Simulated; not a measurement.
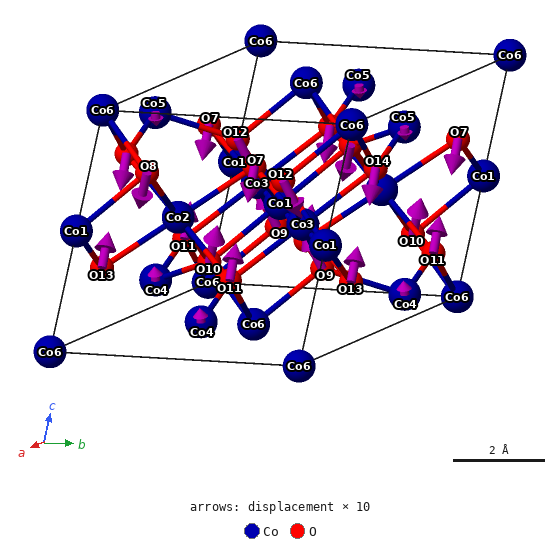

A relaxation of a crystal of Co3O4 (set up in C2/m). The starting structure is drawn; purple arrows show the displacements, magnified 10 times.

A ball-and-stick model of the conventional cell (2 times the calculation's cell), seen slightly off an axis. Lengths and directions refer to the drawn axes.

Case: the database's cell, atoms relaxed.

Computed with DFT PBEsol, scalar-relativistic, plane waves, PAW. (plane-wave cutoff 420 eV; k-point mesh 8 × 8 × 8; occupations gaussian; smearing width 0.01 eV; collinear spin; atoms relaxed in a fixed cell; force threshold 0.01 eV/Å; at most 40 steps)

### Which element moves most?

Oxygen: up to 0.10 Å, against 0.03 Å for cobalt.

### Describe the change and its energy.

The largest moves, 0.10 Å, are those of O8, O9, O10 and O12. O12 goes roughly along [−1 1 −2]. Largest moves by element: O 0.10 Å, Co 0.03 Å. The lattice vectors keep their values. Near-neighbour distances that change, for instance: Co4–O7 1.931 → 2.037 Å, Co2–O10 2.052 → 1.975 Å, Co4–O11 1.958 → 2.020 Å, Co2–O13 2.019 → 1.961 Å. Among the angles between lasting bonds that change: O8–Co6–O11 93.6° → 97.8°, O8–Co6–O14 86.4° → 82.2°, O7–Co1–O8 92.9° → 97.1°. The space group stays C2/m (No. 12). Over 3 accepted moves (4 points after the start) the energy falls by 0.459 eV per cell of the calculation. Largest force component: 1.4 eV/Å at the start, 0.0025 eV/Å at the end. 1 step only repeated the SCF at the same geometry. The run may lie on a higher electronic state than the lowest, so the end point isn't shown to be the ground-state structure.

The PBEsol relaxation behind this (14 atoms in its input) needed 9 min of wall time on 4 threads of virtual AMD Turin (Zen 5), with a peak memory of 2.8 GiB. Launch command: `dft run input.yaml --threads 4 --pin off --max-ram 10240MiB --backend cpu --events-out ev --progress --plain --runs-dir out`. The host was shared with other jobs. The program was a development build.
